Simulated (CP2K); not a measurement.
**A series of single points on RbAu**

System: RbAu (Pm-3m, 2 atoms in the cell).
Method: Kohn-Sham DFT of a periodic cell, PBEsol, GTH-PBE with UZH-DZVP basis, no spin polarisation (CP2K 2026.2).

The 6 runs differ only in the geometry, by an even scaling of the cell at fixed fractional positions. The structure derives from an entry of the Crystallography Open Database.

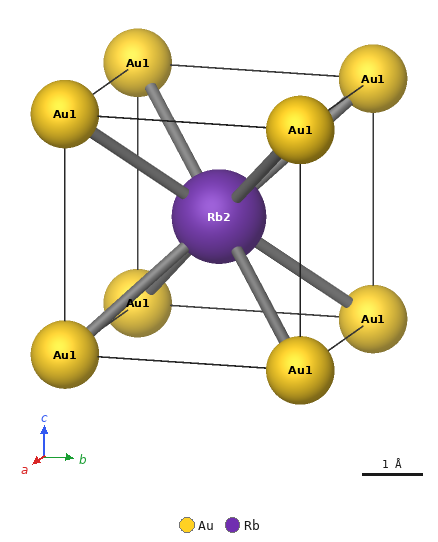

Figure 1. The structure of run 4 (ball-and-stick view of the cell of the calculation, seen slightly off an axis; atoms are numbered from 1 in the order of the input). An atom can appear more than once, as a periodic image.

### Input of run 4
```
&GLOBAL
  PROJECT rbau_eos
  RUN_TYPE ENERGY_FORCE
  PRINT_LEVEL LOW
&END GLOBAL
&FORCE_EVAL
  METHOD QS
  STRESS_TENSOR ANALYTICAL
  &DFT
    BASIS_SET_FILE_NAME BASIS_MOLOPT_UZH
    POTENTIAL_FILE_NAME POTENTIAL_UZH
    WFN_RESTART_FILE_NAME previous-RESTART.kp
    &MGRID
      CUTOFF 500
      REL_CUTOFF 60
      NGRIDS 5
    &END MGRID
    &QS
      METHOD GPW
      EPS_DEFAULT 1.0E-9
    &END QS
    &KPOINTS
      SCHEME MONKHORST-PACK 7 7 7
      GAMMA_CENTERED T
      SYMMETRY T
      SYMMETRY_BACKEND SPGLIB
    &END KPOINTS
    &SCF
      SCF_GUESS RESTART
      EPS_SCF 1.0E-6
      MAX_SCF 100
      ADDED_MOS 13
      CHOLESKY OFF
      EPS_EIGVAL 1.0E-7
      &DIAGONALIZATION ON
        ALGORITHM STANDARD
      &END DIAGONALIZATION
      &MIXING ON
        METHOD BROYDEN_MIXING
        ALPHA 0.4
        BETA 1.5
        NBUFFER 8
      &END MIXING
      &SMEAR ON
        METHOD FERMI_DIRAC
        ELECTRONIC_TEMPERATURE 300.56
      &END SMEAR
    &END SCF
    &XC
      &XC_FUNCTIONAL
        &GGA_X_PBE_SOL
        &END GGA_X_PBE_SOL
        &GGA_C_PBE_SOL
        &END GGA_C_PBE_SOL
      &END XC_FUNCTIONAL
    &END XC
    &PRINT
      &KPOINTS ON
      &END KPOINTS
      &MULLIKEN ON
      &END MULLIKEN
      &MO ON
        ENERGIES T
        OCCUPATION_NUMBERS T
        &EACH
          QS_SCF 0
        &END EACH
        ADD_LAST NUMERIC
      &END MO
    &END PRINT
  &END DFT
  &SUBSYS
    &CELL
      A 4.1251398638 0.0000000000 0.0000000000
      B 0.0000000000 4.1251398638 0.0000000000
      C 0.0000000000 0.0000000000 4.1251398638
      PERIODIC XYZ
    &END CELL
    &COORD
      SCALED
      Au  0.0000000000 0.0000000000 0.0000000000
      Rb  0.5000000000 0.5000000000 0.5000000000
    &END COORD
    &KIND Au
      BASIS_SET DZVP-MOLOPT-PBE-GTH-q11
      POTENTIAL GTH-PBE-q11
    &END KIND
    &KIND Rb
      BASIS_SET DZVP-MOLOPT-PBE-GTH-q9
      POTENTIAL GTH-PBE-q9
    &END KIND
    &PRINT
      &ATOMIC_COORDINATES ON
      &END ATOMIC_COORDINATES
      &CELL ON
      &END CELL
      &SYMMETRY ON
      &END SYMMETRY
    &END PRINT
  &END SUBSYS
  &PRINT
    &FORCES ON
    &END FORCES
    &STRESS_TENSOR ON
    &END STRESS_TENSOR
  &END PRINT
&END FORCE_EVAL
```

Command:
```bash
OMP_NUM_THREADS=2 cp2k.psmp -i rbau_eos.inp -o rbau_eos.out
```

Run 5 differs from it as follows:
```diff
-      A 4.1251398638 0.0000000000 0.0000000000
-      B 0.0000000000 4.1251398638 0.0000000000
-      C 0.0000000000 0.0000000000 4.1251398638
+      A 4.1519272369 0.0000000000 0.0000000000
+      B 0.0000000000 4.1519272369 0.0000000000
+      C 0.0000000000 0.0000000000 4.1519272369
```

### Results, with one run withheld

```csv
run,volume per atom (Å³),"free energy per atom, from the lowest run given (meV)",pressure (GPa),gap on the mesh (eV)
1,32.345,2.92,0.72,0.98
2,33.034,0.70,0.34,0.99
3,33.722,0.00,0.00,1.00
4,35.098,2.48,−0.56,1.03
5,35.786,?,?,?
6,36.475,9.21,−0.99,1.06
```

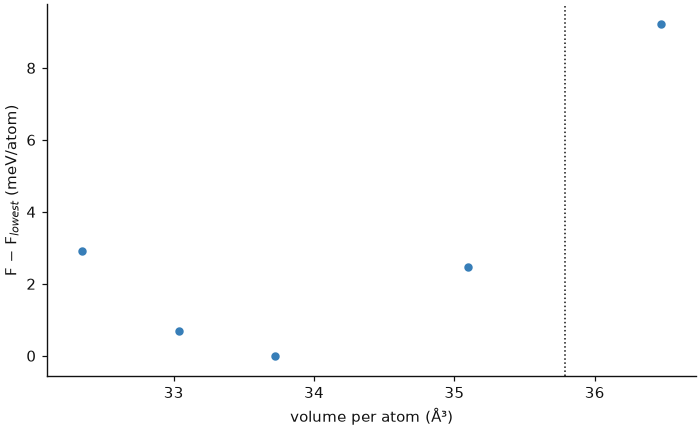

Figure 2. Free energy per atom of the runs given; the dotted line marks run 5.

Fit the runs given and predict run 5.

A cubic polynomial in V^(−2/3) (the Birch–Murnaghan form), fitted to the 5 runs given, misses them by under 0.01 meV per atom. With x = V^(−2/3) − 0.09513 Å⁻², it reads F = 0.17927 − 530.74 x + 3.9157e+05 x² + 1.8202e+06 x³ (meV per atom). At run 5 it gives 5.37 meV per atom, and the run itself gives 5.37. The slope of the fit gives a pressure −dF/dV of −0.79 GPa there, and the run prints −0.79 GPa. The fit has its minimum at 33.723 Å³ per atom, where V d²F/dV² gives 15.3 GPa: the bulk modulus at this level, since symmetry fixes the shape and the positions. The gap on the mesh goes, without turning, from 0.98 eV in run 1 to 1.06 eV in run 6; run 5 has 1.04 eV. These are gaps of this functional on this mesh, which can miss the band edges; they aren't the measured gap.

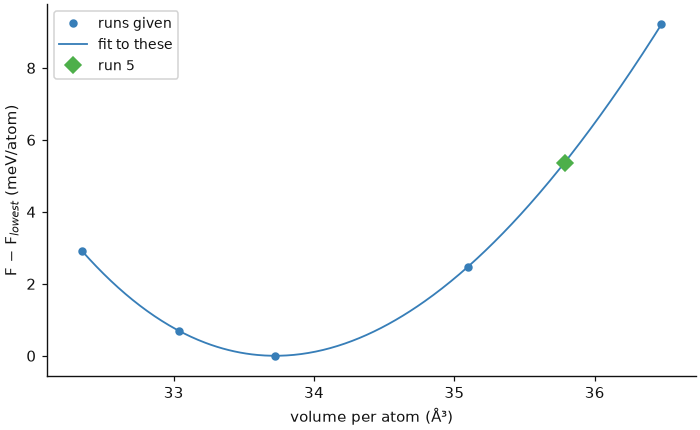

Figure 3. The fit and the withheld run.

### Some lines of the output (run 5)
```
[...]
 MO| E(Fermi):            0.137250 a.u.          3.734754 eV
 MO| Band gap:            0.115911 a.u.          3.154087 eV
 MO| Band gap:            0.131721 a.u.          3.584309 eV
 MO| Band gap:            0.136077 a.u.          3.702849 eV
 MO| Band gap:            0.122841 a.u.          3.342682 eV
 MO| Band gap:            0.119089 a.u.          3.240567 eV
 MO| Band gap:            0.115684 a.u.          3.147925 eV
 MO| Band gap:            0.101322 a.u.          2.757108 eV
 MO| Band gap:            0.093661 a.u.          2.548643 eV
 MO| Band gap:            0.085143 a.u.          2.316862 eV
 MO| Band gap:            0.178012 a.u.          4.843946 eV
 MO| Band gap:            0.173814 a.u.          4.729719 eV
 MO| Band gap:            0.164364 a.u.          4.472578 eV
 MO| Band gap:            0.175754 a.u.          4.782514 eV
```

Notes: Spin–orbit coupling is left out, which matters for Au.

Run times: 6 timed runs behind this (PBEsol single point; inputs of 2 atoms) needed 14 to 21 s of wall time each (median 15 s), on 2 threads of Arm Neoverse V2. The hosts were shared, so the times are rough.
